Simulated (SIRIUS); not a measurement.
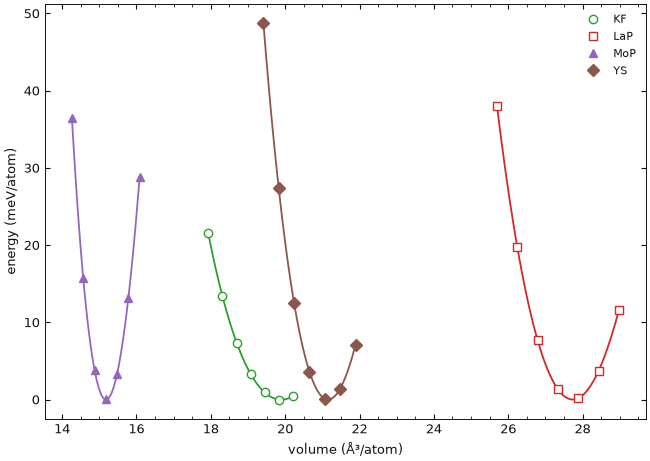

The plot gives the computed energy against volume, with one curve for each compound, for KF, LaP, MoP and YS (all in space group Fm-3m (No. 225)).

Calculation (SIRIUS 7.12.0): all-electron LAPW DFT, no spin polarisation; energies at scaled volumes of the given cell, shape and fractions fixed, counted from the fit's minimum, third-order Birch-Murnaghan fit. Level: PBE.

- occupations: Fermi–Dirac
- smearing width: 0.05 eV
- potentials: all electron FP LAPW

Settings that differ: KF: k mesh 9×9×9; LaP: k mesh 8×8×8; MoP: k mesh 9×9×9; YS: k mesh 8×8×8.

Question: Order the curves by fitted equilibrium volume, smallest first.

Answer: MoP 15.181, KF 19.892, YS 21.154, LaP 27.739 Å³/atom.

Question: Order the curves by fitted bulk modulus, smallest first.

Answer: KF 29.0, LaP 71.9, YS 93.9, MoP 189.5 GPa.

Cost: 4 timed runs behind this (PBE equation of state; inputs of 2 atoms) took 4.7 to 14 min of wall time each, on one thread of various Arm Neoverse processors. The hosts were shared with other jobs, which can slow a run.
